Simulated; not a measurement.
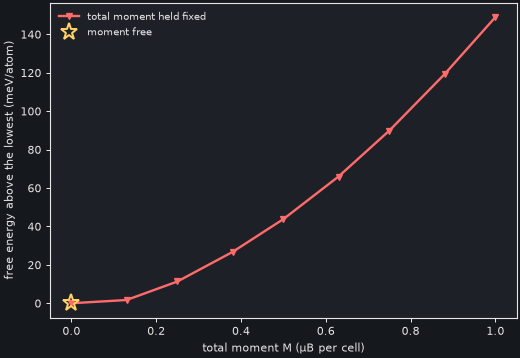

Fixed-spin-moment scan.
System: TiSe2 (P-3m1, 3 atoms in the cell).
Method: DFT, PBE, PAW, plane waves, scalar-relativistic; cutoff 420 eV, 7×7×4 k-mesh, Fermi–Dirac smearing of 0.05 eV, collinear spins.

**Which total moment is preferred in this cell?**

Among the held moments the energy is lowest at M = 0 μB. The best free run ends at M = 0.0 μB, at or below every held value. Antiparallel orders weren't tried, and these are the states found from these starts; lower ones may exist.

Run times: 11 timed runs behind this (inputs of 3 atoms) took 2 to 5.1 s of wall time each (median 4.3 s), on 2 threads (processor not recorded). The program was a development build.
